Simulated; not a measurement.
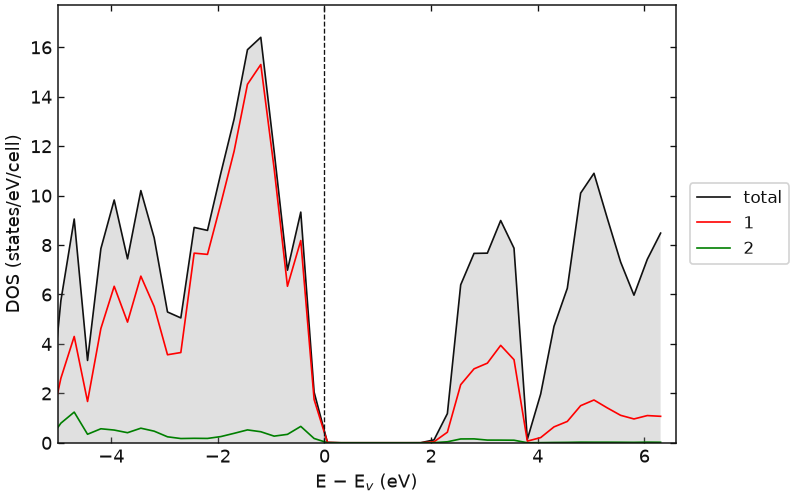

Density of states. Energies are counted from the top of the valence band. The partial curves are projected on Löwdin-orthogonalised atomic shells; they sum to less than the total at higher energies, where shells without a projector contribute.

Structure: K$_{2}$Hg$_{3}$Ge$_{2}$S$_{8}$, space group C2 (No. 5), 15 atoms in the cell, a database entry, rescaled.

Level of theory: DFT with r2SCAN, PAW plane waves, no spin polarisation, 4×4×3 k mesh, 500 eV cutoff, Fermi-Dirac smearing of 0.065 eV.

Assign each number in the legend. The candidates: Hg 5d, S 3p.

1 is S 3p; 2 is Hg 5d.

Is there a gap at the Fermi level, and how wide?

There is a gap; over the k points computed it is 1.88 eV.

Spin-orbit coupling is left out, which matters for Hg.

Cost: the run behind this (15 atoms in its input) took 4.9 min (wall time) on one thread (processor not recorded). The program was a development build.
